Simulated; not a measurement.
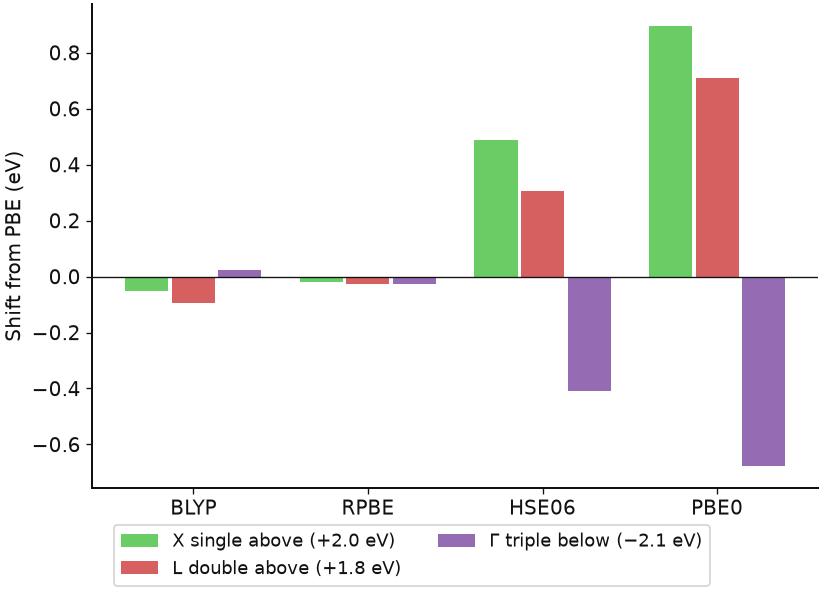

Levels near the Fermi level of rocksalt TaN, space group Fm-3m, 2 atoms in the primitive cell (cubic a = 4.423 Å), a metal, by five methods on one cell, as shifts from PBE. Each level is counted from the Fermi level of its run and named by k point, degeneracy (spin aside) and side; the legend gives its PBE energy.

### Which method departs most from PBE, and how?

PBE0: it moves X single above by +0.89 eV, L double above by +0.71 eV and Γ triple below by −0.68 eV. Exact exchange pushes filled levels down from the Fermi level and so widens the occupied bands.

| method | X single above (eV) | L double above (eV) | Γ triple below (eV) |
| --- | --- | --- | --- |
| BLYP | 2.00 | 1.73 | −2.06 |
| PBE | 2.05 | 1.82 | −2.08 |
| RPBE | 2.03 | 1.80 | −2.11 |
| HSE06 | 2.54 | 2.13 | −2.49 |
| PBE0 | 2.94 | 2.54 | −2.76 |

Settings. BLYP: BLYP with D3(BJ) dispersion, built-in PAW, 10×10×10 k mesh, 420 eV cutoff, Fermi-Dirac smearing of 0.05 eV. PBE: built-in PAW, 10×10×10 k mesh, 420 eV cutoff, Fermi-Dirac smearing of 0.05 eV. RPBE: built-in PAW, 10×10×10 k mesh, 420 eV cutoff, Gaussian smearing of 0.02 eV. HSE06: built-in PAW, 8×8×8 k mesh, 420 eV cutoff, Fermi-Dirac smearing of 0.05 eV. PBE0: built-in PAW, 6×6×6 k mesh, 420 eV cutoff, Fermi-Dirac smearing of 0.05 eV. No run carries moments or holds spin-orbit coupling.

Spin-orbit coupling is left out, which matters for Ta. The usual form of TaN is the ε phase (P-62m). BLYP, RPBE, HSE06 and PBE0: the PAW data sets were made with another functional. HSE06: the k mesh is thin for exact exchange. PBE0: the k mesh is coarse, so the values aren't converged, least of all with exact exchange. PBE0: unscreened exact exchange wrongly thins out the states at the Fermi level of a metal. The meshes or smearings differ, which moves the Fermi levels by some hundredths of an eV or more.

Wall time of the runs with 2 atoms in the input: BLYP+D3(BJ) single point, 0.88 s on 2 threads; RPBE single point, 0.94 s on 2 threads; PBE band structure, 1.7 s on 2 threads; PBE0 single point, 11 s on 2 threads; HSE06 band structure, 47 s on one NVIDIA H100 GPU, with 2 threads. They ran on 2 threads of various AMD EPYC, Arm Neoverse and Intel Xeon processors, plus one NVIDIA H100 GPU for one of the runs. This isn't a like-for-like benchmark. The hosts were shared, and the program was a development build.
